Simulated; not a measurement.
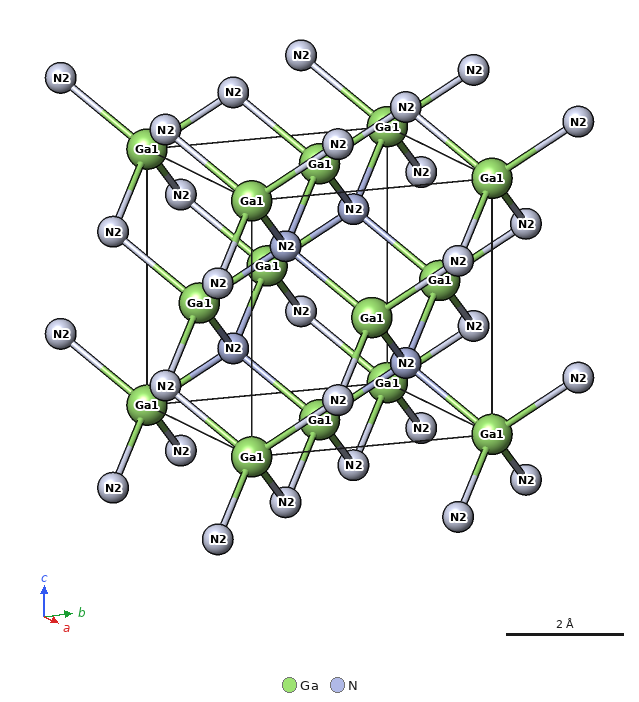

Figure 1. The input geometry (ball-and-stick view of the cell 4 times as large as that of the calculation, set on its symmetry axes, seen slightly off an axis; neighbours outside the cell are drawn fainter; atoms are numbered from 1 in the order of the input).

Geometry relaxation, with input and output: GaN (part 1 of 2)

GaN (F-43m, 2 atoms in the cell), computed with DFT PBE, scalar-relativistic, plane waves, PAW, no spin polarisation.

The structure derives from a Materials Project entry. It belongs to a series of runs on one base structure; here: relaxed at 15 GPa. Figures and captions count atoms from 1; the log counts them from 0 in places.

Output
```
Engine: dft, aarch64-unknown-linux-gnu
Pseudopotentials: kind: paw
Pseudopotential: Ga, paw, valence charge 13, recommended cutoff 420 eV (normal), Ga.paw
Pseudopotential: N, paw, valence charge 5, recommended cutoff 420 eV (normal), N.paw
Functional definition: PBE
  parameter kappa = 0.804
  parameter beta = 0.06672455060314922
  exchange = pbe_x(kappa = kappa, mu = beta*pi^2/3)
  correlation = pbe_c(beta = beta)
Crystal: 2 atoms, lattice volume = 22.551 Å³
Basis set: ecut = 420 eV, 459 PW (Γ), exchange–correlation on 48×48×48 points (8 copies of the dense FFT grid, shifted against one another)
Bands: 13, of which v1, the nominal top of the filled ones, is band 9 counted from 1 (8 counted from 0)
Symmetry: 24 space group operations
Space group: F-43m (ITA 216), of the structure as read, at distance tolerance 2.8e-5 Å
k-points: 47 of 1000 (time reversal used)
Non-local potential: Ga, projectors of the file, l = 0: 2, l = 1: 2, l = 2: 3, l = 3: 1
Non-local potential: N, projectors of the file, l = 0: 2, l = 1: 2, l = 2: 1
PAW form: soft (Blöchl's): semilocal exchange-correlation on the pseudo side does not see the compensation charge
PAW one-centre angular grid: Ga, 590 points (default); XC on 64 Gauss nodes
PAW one-centre angular grid: N, 110 points (default); XC on 64 Gauss nodes
Initial density: superposition of atomic densities (neutral atoms: chi_scale 0, normalization atom), corrected by the library's trained network
Initial wavefunctions: pseudopotential atomic-orbital guess
Functional: x = pbe(κ = 0.804, μ = 0.2195149727645171), c = pbe(β = 0.06672455060314922)
SCF iter   1: F=—  HF=-4167.884112 eV  |F-HF|=—  |Δ(HF+E_count)|=         —  Δρ=6.42e-4  dr2=2.83e-5  ethr=1.77e-3  ⟨swp⟩=4.4  Hψ=2828  notcnv=0  defer=70
preconditioner: auto → none  [insulator: Δε(μ)=1.810 eV  Ē_g=18.867 eV  n_scr=8 (ndim 8)  ℏωp=33.2 eV  f_vac=0.000  ε∞_Penn≈4.1]
SCF iter   2: F=—  HF=-4167.884418 eV  |F-HF|=—  |Δ(HF+E_count)|=   3.07e-4  Δρ=3.37e-4  dr2=8.03e-6  ethr=1.57e-7  ⟨swp⟩=2.9  Hψ=1557  notcnv=0  defer=90
SCF iter   3: F=—  HF=-4167.884460 eV  |F-HF|=—  |Δ(HF+E_count)|=   4.19e-5  Δρ=1.44e-4  dr2=1.55e-6  ethr=4.46e-8  ⟨swp⟩=2.0  Hψ=1004  notcnv=0  defer=92
SCF iter   4: F=—  HF=-4167.884470 eV  |F-HF|=—  |Δ(HF+E_count)|=   9.53e-6  Δρ=3.22e-5  dr2=2.09e-7  ethr=8.59e-9  ⟨swp⟩=2.0  Hψ=1034  notcnv=0  defer=93
iter 5 did not close the SCF: its close was put off for the readings that it lacked (scf_convergence_deferred on its scf_iter line)
SCF iter   5: F=-4167.884470 eV  HF=-4167.884470 eV  |F-HF|=4.29e-8  |Δ(HF+E_count)|=   3.58e-8  Δρ=1.53e-5  dr2=4.72e-8  ethr=1.16e-9  ⟨swp⟩=2.0  Hψ=1034  notcnv=0  defer=93
SCF iter   6: F=-4167.884470 eV  HF=-4167.884470 eV  |F-HF|=7.98e-9  |Δ(HF+E_count)|=   9.88e-9  Δρ=6.79e-6  dr2=8.34e-9  ethr=2.62e-10  ⟨swp⟩=7.7  Hψ=4326  notcnv=0
SCF 1 converged in 6 iterations: F = -4167.884470 eV  dr2 = 8.34e-9
  greatest PAW one-centre occupation: 0.995 electrons in one spin orbital (limit 2), on the Ga atom at site 0 (counted from 0), in its partial waves of l = 2
relax step   1: F+E_penalty+E_count = -4167.88446994 eV  Δ(F+E_penalty+E_count) = +0.000e0 eV  max|allowed force component| = 2.035e-16 eV/Å  Δτ_max = 0.0000 Å  P = +7.998 GPa  Ω = 22.551 Å³  (6 SCF iters, dr2 threshold 1.00e-7 eV, accepted)
Crystal: 2 atoms, lattice volume = 22.076 Å³
Basis set: ecut = 420 eV, 411 PW (Γ), exchange–correlation on 48×48×48 points (8 copies of the dense FFT grid, shifted against one another)
Initial density: handed on by an earlier stage of this run
Initial wavefunctions: those handed on with the density
iter 1 solved again at ethr=2.43e-5 eV; its pass at ethr=3.10e-3 eV (dr2=4.37e-3 eV) is discarded
SCF iter   1: F=—  HF=-4167.856669 eV  |F-HF|=—  |Δ(HF+E_count)|=         —  Δρ=4.27e-3  dr2=4.44e-3  ethr=2.43e-5  ⟨swp⟩=1.0  Hψ=3540  notcnv=0  defer=92
preconditioner: auto → none  [insulator: Δε(μ)=1.978 eV  Ē_g=19.043 eV  n_scr=8 (ndim 8)  ℏωp=33.5 eV  f_vac=0.000  ε∞_Penn≈4.1]
SCF iter   2: F=—  HF=-4167.855701 eV  |F-HF|=—  |Δ(HF+E_count)|=   9.67e-4  Δρ=2.15e-3  dr2=7.97e-4  ethr=2.43e-5  ⟨swp⟩=2.3  Hψ=1095  notcnv=0  defer=92
SCF iter   3: F=—  HF=-4167.855491 eV  |F-HF|=—  |Δ(HF+E_count)|=   2.10e-4  Δρ=4.32e-4  dr2=2.49e-5  ethr=4.43e-6  ⟨swp⟩=2.0  Hψ=842  notcnv=0  defer=92
SCF iter   4: F=—  HF=-4167.855510 eV  |F-HF|=—  |Δ(HF+E_count)|=   1.89e-5  Δρ=1.32e-4  dr2=2.72e-6  ethr=1.38e-7  ⟨swp⟩=2.3  Hψ=1029  notcnv=0
SCF iter   5: F=-4167.855510 eV  HF=-4167.855510 eV  |F-HF|=3.81e-8  |Δ(HF+E_count)|=   5.49e-7  Δρ=1.82e-5  dr2=3.08e-8  ethr=1.11e-9  ⟨swp⟩=7.8  Hψ=4453  notcnv=0
SCF 2 converged in 5 iterations: F = -4167.855510 eV  dr2 = 3.08e-8
relax step   2: F+E_penalty+E_count = -4167.85551016 eV  Δ(F+E_penalty+E_count) = +2.896e-2 eV  max|allowed force component| = 6.014e-17 eV/Å  Δτ_max = 0.0000 Å  P = +12.687 GPa  Ω = 22.076 Å³  energy of the carried Pulay correction = +1.575e-3 eV  (5 SCF iters, dr2 threshold 2.00e-7 eV, accepted)
Crystal: 2 atoms, lattice volume = 21.849 Å³
iter 1 solved again at ethr=5.99e-6 eV; its pass at ethr=3.10e-3 eV (dr2=1.08e-3 eV) is discarded
SCF iter   1: F=—  HF=-4167.836884 eV  |F-HF|=—  |Δ(HF+E_count)|=         —  Δρ=2.12e-3  dr2=1.08e-3  ethr=5.99e-6  ⟨swp⟩=1.7  Hψ=3259  notcnv=0  defer=92
preconditioner: auto → none  [insulator: Δε(μ)=2.029 eV  Ē_g=19.123 eV  n_scr=8 (ndim 8)  ℏωp=33.7 eV  f_vac=0.000  ε∞_Penn≈4.1]
SCF iter   2: F=—  HF=-4167.836646 eV  |F-HF|=—  |Δ(HF+E_count)|=   2.38e-4  Δρ=1.05e-3  dr2=1.85e-4  ethr=5.99e-6  ⟨swp⟩=2.0  Hψ=1095  notcnv=0  defer=92
SCF iter   3: F=—  HF=-4167.836600 eV  |F-HF|=—  |Δ(HF+E_count)|=   4.58e-5  Δρ=2.17e-4  dr2=6.08e-6  ethr=1.03e-6  ⟨swp⟩=2.1  Hψ=840  notcnv=0  defer=64
SCF iter   4: F=—  HF=-4167.836604 eV  |F-HF|=—  |Δ(HF+E_count)|=   4.35e-6  Δρ=6.61e-5  dr2=6.90e-7  ethr=3.38e-8  ⟨swp⟩=2.2  Hψ=1013  notcnv=0  defer=58
SCF iter   5: F=-4167.836604 eV  HF=-4167.836604 eV  |F-HF|=7.95e-9  |Δ(HF+E_count)|=   4.41e-8  Δρ=8.67e-6  dr2=6.70e-9  ethr=1.11e-9  ⟨swp⟩=9.7  Hψ=4602  notcnv=0
SCF 3 converged in 5 iterations: F = -4167.836604 eV  dr2 = 6.70e-9
  Residual-converged pass: ⟨swp⟩=1.0  Hψ=801  notcnv=0  max |occ|·‖R‖ = 7.0e-9 eV (tolerance 1.0e-8 eV)  dr2=6.70e-9  dr2_onsite=9.57e-9  max |Δocc| = 0.0e0
relax step   3: F+E_penalty+E_count = -4167.83660414 eV  Δ(F+E_penalty+E_count) = +1.891e-2 eV  max|allowed force component| = 1.735e-17 eV/Å  Δτ_max = 0.0000 Å  P = +15.109 GPa  Ω = 21.849 Å³  energy of the carried Pulay correction = +2.339e-3 eV  (5 SCF iters, dr2 threshold 2.00e-7 eV, accepted)
Crystal: 2 atoms, lattice volume = 21.859 Å³
iter 1 solved again at ethr=1.29e-8 eV; its pass at ethr=3.10e-3 eV (dr2=2.32e-6 eV) is discarded
SCF iter   1: F=—  HF=-4167.837521 eV  |F-HF|=—  |Δ(HF+E_count)|=         —  Δρ=9.89e-5  dr2=2.31e-6  ethr=1.29e-8  ⟨swp⟩=1.3  Hψ=3121  notcnv=0
preconditioner: auto → none  [insulator: Δε(μ)=2.011 eV  Ē_g=19.117 eV  n_scr=8 (ndim 8)  ℏωp=33.7 eV  f_vac=0.000  ε∞_Penn≈4.1]
SCF iter   2: F=—  HF=-4167.837524 eV  |F-HF|=—  |Δ(HF+E_count)|=   2.42e-6  Δρ=4.78e-5  dr2=3.95e-7  ethr=1.28e-8  ⟨swp⟩=2.0  Hψ=944  notcnv=0
SCF iter   3: F=-4167.837524 eV  HF=-4167.837524 eV  |F-HF|=9.54e-10  |Δ(HF+E_count)|=   1.11e-7  Δρ=9.22e-6  dr2=1.08e-8  ethr=1.66e-10  ⟨swp⟩=6.6  Hψ=4011  notcnv=0
SCF 4 converged in 3 iterations: F = -4167.837524 eV  dr2 = 1.08e-8
relax step   4: F+E_penalty+E_count = -4167.83752360 eV  Δ(F+E_penalty+E_count) = -9.195e-4 eV  max|allowed force component| = 1.850e-17 eV/Å  Δτ_max = 0.0000 Å  P = +14.998 GPa  Ω = 21.859 Å³  energy of the carried Pulay correction = +2.305e-3 eV  (3 SCF iters, dr2 threshold 2.99e-8 eV, accepted)
Initial wavefunctions: pseudopotential atomic-orbital guess (no wavefunctions were taken with the density)
iter 1 solved again at ethr=1.74e-8 eV; its pass at ethr=3.10e-3 eV (dr2=3.13e-6 eV) is discarded
SCF iter   1: F=—  HF=-4167.835619 eV  |F-HF|=—  |Δ(HF+E_count)|=         —  Δρ=1.61e-4  dr2=9.28e-7  ethr=1.74e-8  ⟨swp⟩=3.0  Hψ=4582  notcnv=0  defer=39
preconditioner: auto → none  [insulator: Δε(μ)=2.010 eV  Ē_g=19.117 eV  n_scr=8 (ndim 8)  ℏωp=33.7 eV  f_vac=0.000  ε∞_Penn≈4.1]
SCF iter   2: F=—  HF=-4167.835622 eV  |F-HF|=—  |Δ(HF+E_count)|=   3.41e-6  Δρ=8.58e-5  dr2=4.28e-7  ethr=5.15e-9  ⟨swp⟩=2.0  Hψ=1034  notcnv=0  defer=16
SCF iter   3: F=—  HF=-4167.835623 eV  |F-HF|=—  |Δ(HF+E_count)|=   5.52e-7  Δρ=3.47e-5  dr2=1.12e-7  ethr=2.38e-9  ⟨swp⟩=2.6  Hψ=970  notcnv=0  defer=16
SCF iter   4: F=—  HF=-4167.835623 eV  |F-HF|=—  |Δ(HF+E_count)|=   4.58e-8  Δρ=4.16e-6  dr2=1.16e-9  ethr=6.24e-10  ⟨swp⟩=2.0  Hψ=1034  notcnv=0  defer=16
SCF iter   5: F=—  HF=-4167.835623 eV  |F-HF|=—  |Δ(HF+E_count)|=   1.26e-9  Δρ=1.24e-6  dr2=1.16e-10  ethr=6.45e-12  ⟨swp⟩=2.0  Hψ=1034  notcnv=0  defer=16
SCF iter   6: F=-4167.835623 eV  HF=-4167.835623 eV  |F-HF|=9.09e-13  |Δ(HF+E_count)|=  2.82e-11  Δρ=9.80e-8  dr2=7.19e-13  ethr=1.00e-12  ⟨swp⟩=5.3  Hψ=3528  notcnv=0
SCF 5 converged in 6 iterations: F = -4167.835623 eV  dr2 = 7.19e-13
relax step   5: F+E_penalty+E_count = -4167.83562269 eV  Δ(F+E_penalty+E_count) = +1.901e-3 eV  max|allowed force component| = 4.106e-17 eV/Å  Δτ_max = 0.0000 Å  P = +14.867 GPa  Ω = 21.859 Å³  stress off target by 1.33e-1 GPa  SCF on the basis re-selected at this cell (its energy is not comparable with the rows above)  (6 SCF iters)
basis re-selected at this cell: Δ(F+E_penalty+E_count) = +1.901e-3 eV, ΔP = -0.131 GPa vs the last step (what re-selecting the basis moved, of the pressure what is left beyond the Pulay correction that the steps carried, after the strain that the cell walked since its last selection, with what the two solves' SCF thresholds leave and, on support functions, any second-order correction that the steps lacked; it is no measure of the basis error at this ecutwfc). This SCF's stress stands 1.33e-1 GPa from its target on what of the cell is left free (relax.cell.stress_tol is 2.00e-2 GPa) and its largest allowed force component is 4.11e-17 eV/Å (relax.f_tol is 1.00e-3 eV/Å): not within both, so this SCF does not close the relaxation
Crystal: 2 atoms, lattice volume = 21.847 Å³
iter 1 solved again at ethr=1.78e-8 eV; its pass at ethr=3.10e-3 eV (dr2=3.20e-6 eV) is discarded
SCF iter   1: F=—  HF=-4167.834531 eV  |F-HF|=—  |Δ(HF+E_count)|=         —  Δρ=1.15e-4  dr2=3.18e-6  ethr=1.78e-8  ⟨swp⟩=1.3  Hψ=3108  notcnv=0
preconditioner: auto → none  [insulator: Δε(μ)=2.014 eV  Ē_g=19.121 eV  n_scr=8 (ndim 8)  ℏωp=33.7 eV  f_vac=0.000  ε∞_Penn≈4.1]
SCF iter   2: F=—  HF=-4167.834533 eV  |F-HF|=—  |Δ(HF+E_count)|=   2.23e-6  Δρ=5.67e-5  dr2=5.43e-7  ethr=1.77e-8  ⟨swp⟩=2.0  Hψ=980  notcnv=0
SCF iter   3: F=-4167.834533 eV  HF=-4167.834533 eV  |F-HF|=1.00e-8  |Δ(HF+E_count)|=   1.43e-7  Δρ=1.16e-5  dr2=1.73e-8  ethr=2.46e-10  ⟨swp⟩=6.5  Hψ=3976  notcnv=0
SCF 6 converged in 3 iterations: F = -4167.834533 eV  dr2 = 1.73e-8
relax step   6: F+E_penalty+E_count = -4167.83453283 eV  Δ(F+E_penalty+E_count) = +1.090e-3 eV  max|allowed force component| = 6.592e-17 eV/Å  Δτ_max = 0.0000 Å  P = +14.999 GPa  Ω = 21.847 Å³  energy of the carried Pulay correction = +4.045e-5 eV  (3 SCF iters, dr2 threshold 4.44e-8 eV, accepted)
iter 1 solved again at ethr=1.67e-8 eV; its pass at ethr=3.10e-3 eV (dr2=3.00e-6 eV) is discarded
SCF iter   1: F=—  HF=-4167.834398 eV  |F-HF|=—  |Δ(HF+E_count)|=         —  Δρ=1.73e-5  dr2=2.32e-8  ethr=1.67e-8  ⟨swp⟩=3.0  Hψ=4587  notcnv=0  defer=41
preconditioner: auto → none  [insulator: Δε(μ)=2.013 eV  Ē_g=19.121 eV  n_scr=8 (ndim 8)  ℏωp=33.7 eV  f_vac=0.000  ε∞_Penn≈4.1]
SCF iter   2: F=—  HF=-4167.834403 eV  |F-HF|=—  |Δ(HF+E_count)|=   5.34e-6  Δρ=8.42e-6  dr2=6.00e-9  ethr=1.29e-10  ⟨swp⟩=1.5  Hψ=733  notcnv=0  defer=15
SCF iter   3: F=—  HF=-4167.834403 eV  |F-HF|=—  |Δ(HF+E_count)|=   5.18e-9  Δρ=1.62e-6  dr2=5.84e-10  ethr=3.33e-11  ⟨swp⟩=2.0  Hψ=818  notcnv=0  defer=15
SCF iter   4: F=—  HF=-4167.834403 eV  |F-HF|=—  |Δ(HF+E_count)|=  1.76e-10  Δρ=3.68e-7  dr2=1.01e-11  ethr=3.24e-12  ⟨swp⟩=2.4  Hψ=874  notcnv=0  defer=15
SCF iter   5: F=-4167.834403 eV  HF=-4167.834403 eV  |F-HF|=1.82e-12  |Δ(HF+E_count)|=  1.09e-11  Δρ=7.09e-8  dr2=7.36e-13  ethr=1.00e-12  ⟨swp⟩=6.3  Hψ=3006  notcnv=0
SCF 7 converged in 5 iterations: F = -4167.834403 eV  dr2 = 7.36e-13
relax step   7: F+E_penalty+E_count = -4167.83440320 eV  Δ(F+E_penalty+E_count) = +1.296e-4 eV  max|allowed force component| = 4.163e-17 eV/Å  Δτ_max = 0.0000 Å  P = +14.997 GPa  Ω = 21.847 Å³  stress off target by 2.93e-3 GPa  SCF on the basis re-selected at this cell (its energy is not comparable with the rows above)  (5 SCF iters)
```

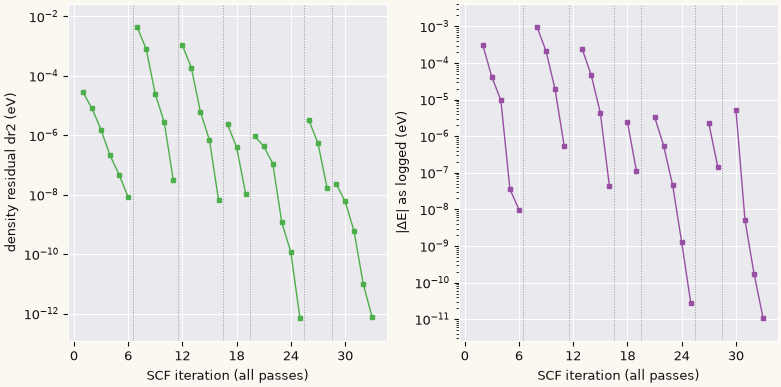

Figure 2. Convergence of the self-consistent field: density residual dr2 and size of the energy change against the SCF iteration. The dotted lines part the SCF passes of the relaxation: geometry steps, rejected trials and re-solves on a re-selected basis. The 7 passes take 3 to 6 iterations each, 33 in all.

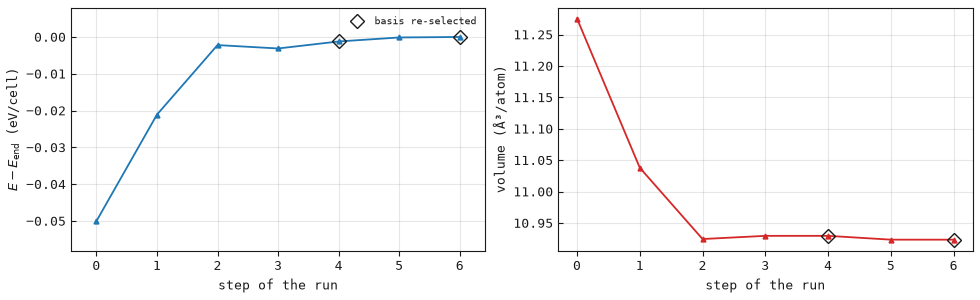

Figure 3. Progress of the relaxation, step by step (the first geometry is step 0 here and step 1 in the log).

The PBE cell relaxation behind this (2 atoms in its input) took 13 s of wall time on one thread of Arm Neoverse V1, with a peak memory of 0.29 GiB. Launch command: `dft run input.yaml --threads 1 --pin off --max-ram 3072MiB --backend cpu --events-out ev --progress --plain --runs-dir out`. The host was shared, so the time is rough. The program was a development build.
